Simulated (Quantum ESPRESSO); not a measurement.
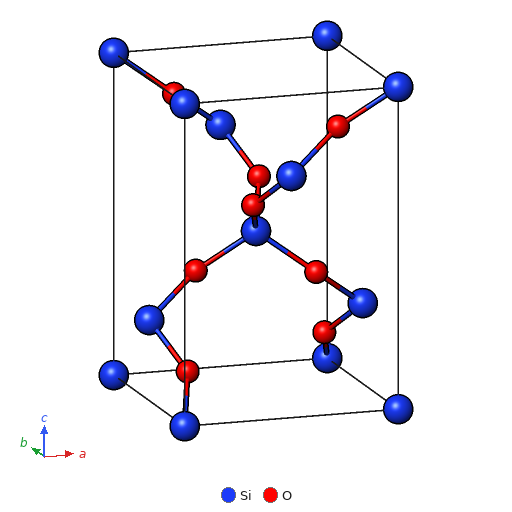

System: SiO₂, space group I-42d (No. 122). The picture shows the conventional cell.

Starting cell:
```
CELL_PARAMETERS angstrom
-2.47729 2.47729 3.65567
2.47729 -2.47729 3.65567
2.47729 2.47729 -3.65567
ATOMIC_POSITIONS crystal
Si 0.75000 0.25000 0.50000
Si 0.00000 0.00000 0.00000
O 0.87500 0.02821 0.65321
O 0.77821 0.12500 0.15321
O 0.97179 0.62500 0.84679
O 0.37500 0.22179 0.34679
```

Computed with Quantum ESPRESSO 7.5: plane-wave DFT, no spin polarisation; energies at scaled volumes of the given cell, shape and fractions fixed, counted from the fit's minimum, third-order Birch-Murnaghan fit. Level: PBE.

```
       setting                    value
        k mesh                    8×8×8
   occupations              Fermi–Dirac
smearing width                  0.05 eV
    potentials  SSSP 1.3 efficiency PBE
   wave cutoff                 748.3 eV
density cutoff                  5987 eV
```

Predict the energy and pressure against volume. The volume takes the values 14.06, 14.36, 14.66, 14.96, 15.26, 15.55, 15.85 Å³/atom.

A third-order Birch–Murnaghan fit gives V0 = 15.42 Å³/atom, B0 = 154 GPa and B′ = 4.1. The energy is 67.45 meV/atom at volume 14.06 Å³/atom and 5.63 meV/atom at 15.85 Å³/atom; the lowest computed point is at volume 15.55 Å³/atom (0.57 meV/atom), and no other minimum shows. The pressure falls from 17.01 GPa at volume 14.06 Å³/atom to −4.21 GPa at 15.85 Å³/atom, and changes sign near 15.41 Å³/atom.

```csv
volume (Å³/atom),energy (meV/atom),pressure (GPa)
14.06,67.45,17.01
14.36,39.60,12.53
14.66,19.70,8.49
14.96,7.01,4.82
15.26,0.85,1.51
15.55,0.57,-1.49
15.85,5.63,-4.21
```

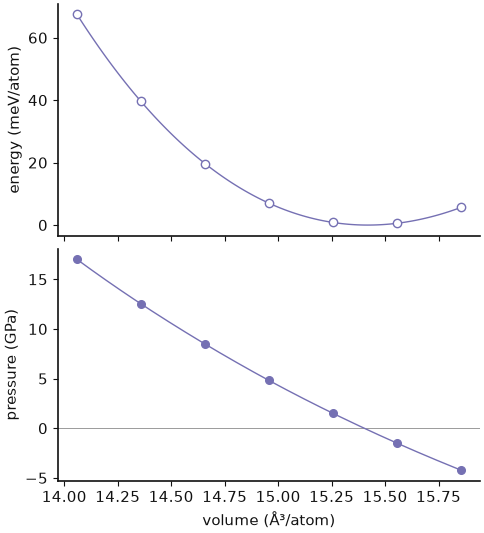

Caveats: the atomic fractions, and in a volume scan the shape, are frozen while scaling, which makes layered, chain and framework solids too stiff.

The PBE equation of state behind this (6 atoms in its input) took 9.6 min (wall time) on 2 MPI ranks of Arm Neoverse V1. Launch command: `OMP_NUM_THREADS=1 mpirun -n 2 pw.x -nk 2 -in pw.in > pw.out`. The host was shared with other jobs.
